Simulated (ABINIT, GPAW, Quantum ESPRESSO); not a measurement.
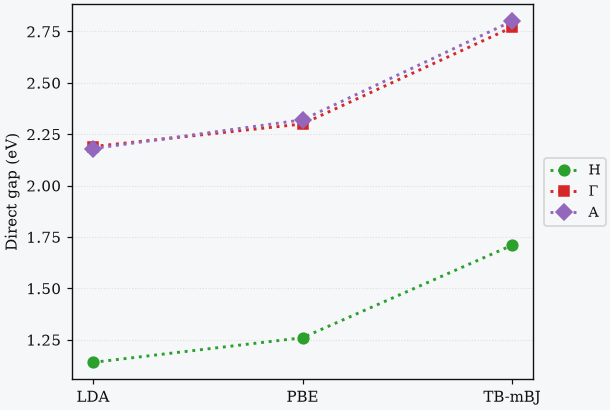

Direct gap at each named k point, by several methods on one cell of Se, space group P3_121 (No. 152), 3 atoms in the cell; a = 4.366 Å, c = 4.954 Å (hexagonal axes). All runs are without spin-orbit coupling and carry no moments. The smallest gap is indirect or lies off these points.

| method | program | H (eV) | Γ (eV) | A (eV) |
| --- | --- | --- | --- | --- |
| LDA | ABINIT | 1.14 | 2.19 | 2.18 |
| PBE | ABINIT | 1.26 | 2.30 | 2.32 |
| TB-mBJ | GPAW | 1.71 | 2.77 | 2.80 |

Question: One method is left out: PBE0. Predict its row. It was run as: PBE0, SG15 PBE 1.2, 6×6×4 k mesh, 952 eV cutoff, fixed occupations (Quantum ESPRESSO 7.5).

Answer: Exact exchange opens the gap over the semilocal values shown, the highest of which is 1.71 eV (TB-mBJ) at H. PBE0 gives 2.68 eV at H, 4.03 eV at Γ and 3.99 eV at A, which is +1.42 eV from PBE at H.

Question: How do the methods rank at H?

Answer: From low to high: LDA 1.14, PBE 1.26, TB-mBJ 1.71, PBE0 2.68 eV.

Settings. LDA: JTH PAW LDA v2.0, 9×9×8 k mesh, 408 eV cutoff, Fermi-Dirac smearing of 0.05 eV (ABINIT 10.8.3 (patched build)). PBE: JTH PAW PBE v2.0, 9×9×8 k mesh, 408 eV cutoff, Fermi-Dirac smearing of 0.05 eV (ABINIT 10.8.3 (patched build)). TB-mBJ: GPAW PAW data sets for LDA (gpaw-data 1.2.1), 6×6×6 k mesh, 600 eV cutoff, Fermi-Dirac smearing of 0.05 eV (GPAW 26.7.0).

These are four of the 11 methods that were run on this cell. The runs come from different programs and meshes, which adds differences of its own. Spin-orbit coupling is left out, which matters for Se. LDA, GGA and most meta-GGA functionals understate gaps. TB-mBJ: the PAW data sets were made with another functional. TB-mBJ: this is a model potential built to give gaps, with no total energy. PBE0: the potentials were made for another functional. PBE0: the k mesh is thin for exact exchange. Over all k points computed the smallest gap is 0.93 eV in LDA, 1.03 eV in PBE, 1.44 eV in TB-mBJ and 2.39 eV in PBE0, and a mesh with an odd division can miss a smaller one.

Wall time with 3 atoms in the input: PBE0 single point in Quantum ESPRESSO, 27 min on 4 MPI ranks. Time covers all that its run computed. The hosts were shared with other jobs, which can slow a run.
